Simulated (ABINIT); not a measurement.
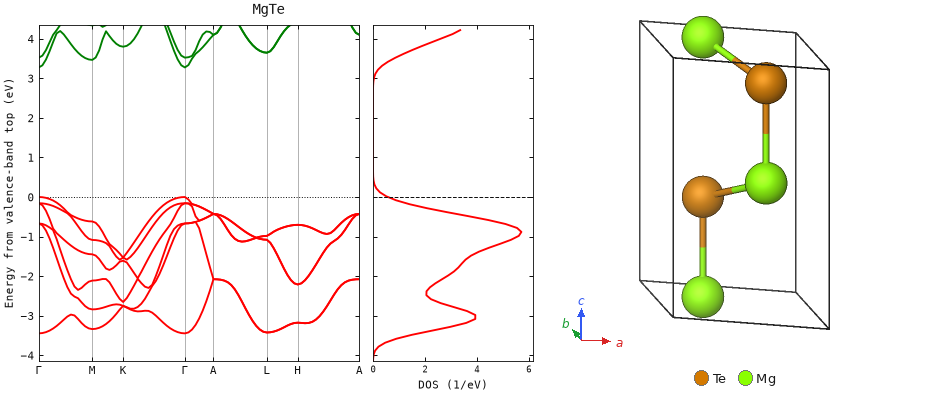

Band structure and density of states, beside the structure. Energies are counted from the top of the valence band. The path runs straight from each named point to the next. The DOS curve is built from the levels of the k mesh with Gaussians 0.55 eV wide, which also blur the band edges; ripples of that width can come from the mesh.

System: wurtzite MgTe, space group P6_3mc, 4 atoms in the cell; a = 4.520 Å, c = 7.330 Å (hexagonal axes).

Method: r2SCAN, JTH PAW PBE v2.0, no spin polarisation, no spin-orbit coupling, 7×7×4 k mesh, 626 eV cutoff (ABINIT 10.8.3 (patched build)).

### What does the band structure say about the gap?

A wide-gap semiconductor or insulator. The gap along this path is 3.27 eV and direct: both edges lie at Γ.

### What are the direct gaps at M, K and A?

The direct gaps are 4.08 eV at M, 5.33 eV at K and 4.52 eV at A.

### Where is the tallest peak of the filled states in the window?

Within the window shown, the tallest peak of the filled states lies 0.9 eV under the valence-band top, at about 5.7 states per eV and cell.

The PAW data sets were made with another functional. Spin-orbit coupling is left out, which matters for Te. LDA, GGA and most meta-GGA functionals understate gaps.

Run time: the r2SCAN band structure behind this (4 atoms in its input) took 12 min on one thread of Arm Neoverse V2. Command: `abinit run.abi > log 2>&1`. The host was shared, so the time is rough.
